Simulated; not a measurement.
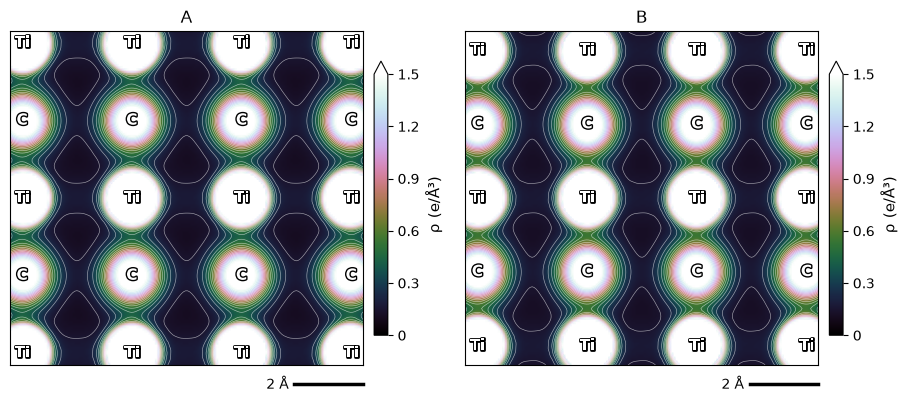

TiC. The valence electron density of two cells that differ in size and shape, on the (11̄0) plane of each (indices in the axes of the calculation cell), at one length scale and on one colour scale; one has 10.9 and the other 11.5 Å³ an atom.

Computed without spin polarisation.

Computed with DFT PBEsol, scalar-relativistic, plane waves, PAW.

The density is the valence pseudo-density of a PAW calculation; it isn't the true density close to the nuclei.

### Which is the denser cell? Describe the effect of the change.

Panel B is the smaller cell, by 5 % in volume. From the larger cell to the smaller, the shortest Ti–C contact goes from 2.25 to 2.15 Å, and the density at its midpoint from 0.44 to 0.54 e/Å³; the pressure goes from −29 to −20 GPa.

Timing: of two timed runs behind this (PBEsol single point; inputs of 2 atoms), the shorter needed 4.1 s of wall time and the longer 9.2 s, on 2 threads of Arm Neoverse V2. The hosts were shared, and the program was a development build.
